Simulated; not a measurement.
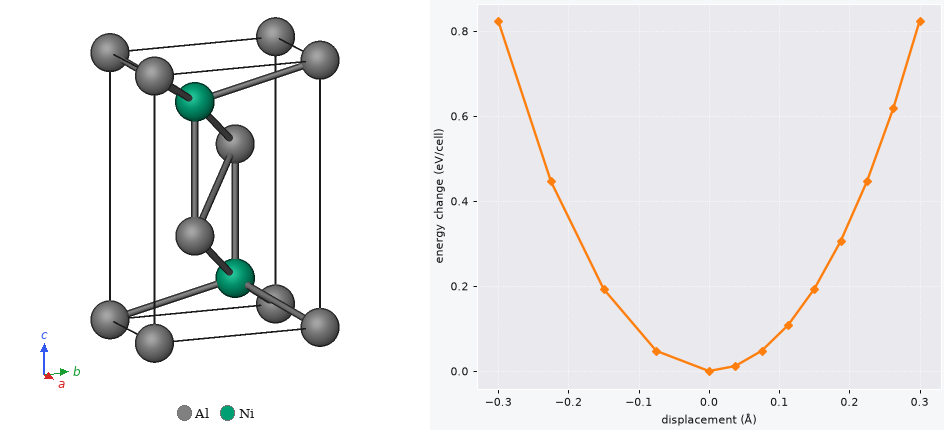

Computed with an electronic-structure code: all atoms of one element of a crystal moved along a line, all else fixed, by plane-wave density functional theory with PAW datasets, free energies less that of the undisturbed cell; scalar-relativistic. Level: PBEsol, no spin polarisation.

- wave cutoff: 420 eV
- k mesh: 12×12×10
- occupations: Gaussian
- smearing width: 0.15 eV
- k shift: (0, 0, 0) (mesh steps)
- start: relaxed
- moved element: Al
- direction: (0, 0, 1) (Cartesian unit vector)

Structure:
```yaml
crystal:
  lattice:
    - [4.00314, 0.00000, 0.00000]
    - [-2.00157, 3.46682, 0.00000]
    - [0.00000, 0.00000, 4.85946]
  atoms:
    - { symbol: Al, position: [0.00000, 0.00000, 0.00000] }
    - { symbol: Al, position: [0.33333, 0.66667, 0.64778] }
    - { symbol: Al, position: [0.66667, 0.33333, 0.35222] }
    - { symbol: Ni, position: [0.33333, 0.66667, 0.14557] }
    - { symbol: Ni, position: [0.66667, 0.33333, 0.85443] }
```

Energy change against displacement for Al₃Ni₂, space group P-3m1 (No. 164). The cell is drawn beside the plot.

The points at displacement −0.225, −0.075, 0.15 and 0.3 follow from computed ones by symmetry.

The energy rises on both sides of the starting structure, which is therefore the lowest of these points. The energy change is 0.8235 eV/cell at displacement −0.3000 Å and 0.8235 eV/cell at 0.3000 Å; the lowest computed point is at displacement 0.0000 Å (0.0000 eV/cell). The harmonic force constant k (E = k x²/2 near the start) is 16.8 eV/Å².

Keep in mind: no spin polarisation, a magnetic state may lie lower.

Cost: 9 of the runs behind this (PBEsol single point; inputs of 5 atoms) took 22 to 36 s of wall time each (median 29 s), on one thread of Arm Neoverse V2. Launch command: `dft run input.yaml --threads 1 --pin off --max-ram 2560MiB --backend cpu --events-out ev --progress --plain --runs-dir out`. The hosts were shared, and the program was a development build.
